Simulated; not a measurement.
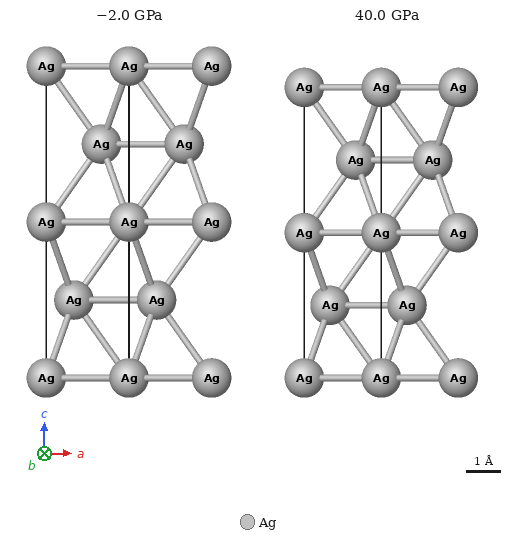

Crystalline Ag (set up in P6_3/mmc), relaxed (cell and atoms) at several target pressures. The picture shows the first and the last member. Style: ball-and-stick. Shown: the cell of the calculation, repeated 2 × 1 × 1 with one cell outlined, along the b axis.

Computed with an electronic-structure code: DFT PBEsol, scalar-relativistic, plane waves, PAW. Set-up: plane-wave cutoff 420 eV; k-point mesh 18 × 18 × 6; occupations gaussian; smearing width 0.1 eV; no spin polarisation; cell and atoms relaxed; force threshold 0.008 eV/Å.

```json
{"pressure (GPa)": "−2.0", "volume (Å³/atom)": "16.970", "a (Å)": "2.884", "c (Å)": "9.424"}
{"pressure (GPa)": "0.0", "volume (Å³/atom)": "16.672", "a (Å)": "2.867", "c (Å)": "9.365"}
{"pressure (GPa)": "2.0", "volume (Å³/atom)": "16.402", "a (Å)": "2.852", "c (Å)": "9.316"}
{"pressure (GPa)": "5.0", "volume (Å³/atom)": "16.052", "a (Å)": "2.831", "c (Å)": "9.250"}
{"pressure (GPa)": "10.0", "volume (Å³/atom)": "?", "a (Å)": "?", "c (Å)": "?"}
{"pressure (GPa)": "20.0", "volume (Å³/atom)": "14.787", "a (Å)": "2.755", "c (Å)": "9.000"}
{"pressure (GPa)": "40.0", "volume (Å³/atom)": "13.722", "a (Å)": "2.687", "c (Å)": "8.780"}
```

Fill in the missing row.

Murnaghan's form V = V₀(1 + B′P/B₀)^(−1/B′), with V₀ = 16.672 Å³ from the row at zero pressure, fits the other rows with B₀ = 120 GPa and B′ = 5.11 (largest miss 0.009 Å³). At 10.0 GPa it gives 16.672 × (1 + 5.11 × 10.0/120)^(−1/5.11) = 15.554 Å³ per atom. The calculation gives 15.556 Å³/atom (a = 2.802 Å, c = 9.154 Å). The estimate is 0.002 Å³/atom too low. From the first member to the last: Ag–Ag 2.885 → 2.688 Å.

The whole series:

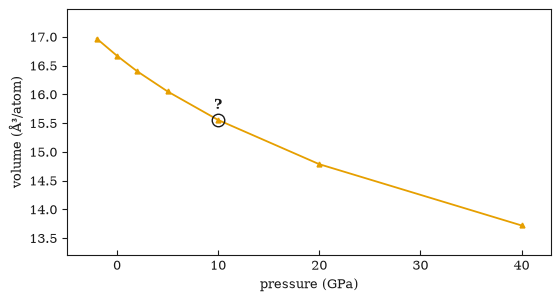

Run times: 7 of the runs behind this (inputs of 4 atoms) took 69 to 96 s of wall time each (median 73 s), on one thread of AMD EPYC 7R43 (Zen 3). Among them: PBEsol cell relaxation, 96 s. Launch command: `dft run input.yaml --threads 1 --pin off --max-ram 2560MiB --backend cpu --events-out ev --progress --plain --runs-dir out`. The hosts were shared, and the program was a development build.
